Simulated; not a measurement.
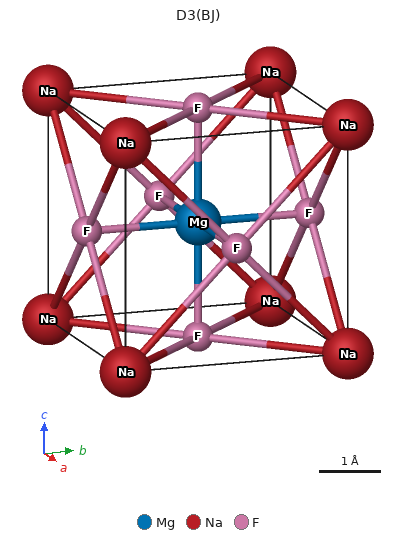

A crystal of NaMgF$_{3}$ (set up in Pm-3m), relaxed (cell and atoms) with several dispersion corrections. The picture shows the result with D3(BJ). Style: ball-and-stick. Shown: the cell of the calculation, slightly off an axis.

Computed with an electronic-structure code: PBEsol, built-in PAW. Set-up: plane-wave cutoff 420 eV; k-point mesh 7 × 7 × 7; occupations fermi-dirac; smearing width 0.05 eV; no spin polarisation; cell and atoms relaxed; force threshold 0.01 eV/Å.

```csv
dispersion correction,volume (Å³/atom),a (Å)
D3(BJ),11.646,3.876
none,11.930,3.907
D3(BJ)-ATM,?,?
D4,11.849,3.898
```

**Fill in the missing row.**

With D3(BJ)-ATM the volume falls between D3(BJ) (11.646) and D4 (11.849). The calculation gives 11.693 Å³/atom (a = 3.881 Å). In order of volume: D3(BJ) < D3(BJ)-ATM < D4 < none; the spread is 2.4 %.

Whether another phase lies lower wasn't checked.

Cost: 4 timed runs behind this (inputs of 5 atoms) took 3.8 to 5.1 s of wall time each, on 2 threads of Intel Xeon 6975P-C (Granite Rapids). The hosts were shared, and the program was a development build.
